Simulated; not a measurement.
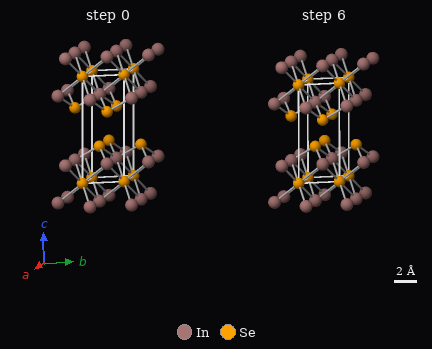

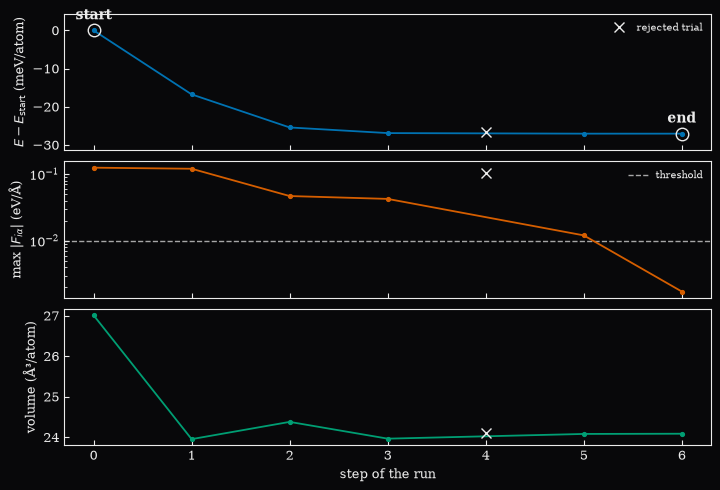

First and last geometry of a relaxation of solid In₂Se₃ (set up in P-1), with the history of the run. A ball-and-stick model of the cell of the calculation, reduced to other axes, seen slightly off an axis. Lengths and directions refer to the drawn axes.

Case: dispersion relaxed: D3(BJ)+ATM.

Computed with DFT PBEsol+D3(BJ)+ATM, scalar-relativistic, plane waves, PAW. (plane-wave cutoff 420 eV; k-point mesh 10 × 10 × 4; occupations gaussian; smearing width 0.01 eV; no spin polarisation; cell and atoms relaxed; force threshold 0.01 eV/Å; at most 60 steps)

**Did the run converge, and what did it change?**

The run was cut off at its time limit before it had confirmed the relaxation, so the last structure need not be the relaxed one. The energy falls by 27.0 meV per atom in 5 accepted moves (6 points after the start). The largest force component goes from 0.12 to 0.0017 eV/Å. The pressure goes from −2.67 to 0.00 GPa. The line search rejected the trial step at point 4 of the run, counted from 0. The largest moves relative to the cell, 0.23 Å, are those of Se atoms. By element the largest moves are Se 0.23 Å, In 0.10 Å. The drawn cell changes as follows: a 3.975 → 3.913 Å (−1.6 %), b 3.977 → 3.913 Å (−1.6 %), c 9.864 → 9.082 Å (−7.9 %); the volume changes by −10.8 %. Near-neighbour distances that change, for instance: In–Se 2.958 → 2.903 Å, In–Se 2.649 → 2.631 Å. Within 0.06 Å the space group is P-3m1 at the start and P-3m1 at the end; at a tighter tolerance small leftover displacements or strains of the cell lower it. The run took 8.8 min on 1 thread of Intel(R) Xeon(R) Processor @ 2.70GHz, with other jobs on the host, peak memory 1 GiB.

| step | E − E(0), meV/atom | largest force component, eV/Å | pressure, GPa | volume, Å³/atom | note |
| --- | --- | --- | --- | --- | --- |
| 0 | 0.00 | 0.1249 | -2.67 | 27.011 |  |
| 1 | -16.75 | 0.1203 | 1.42 | 23.952 |  |
| 2 | -25.41 | 0.0468 | -0.08 | 24.378 |  |
| 3 | -26.89 | 0.0424 | 0.12 | 23.964 |  |
| 4 | -26.73 | 0.1024 | 0.30 | 24.109 | rejected |
| 5 | -27.04 | 0.0120 | 0.01 | 24.081 |  |
| 6 | -27.04 | 0.0017 | 0.00 | 24.086 |  |
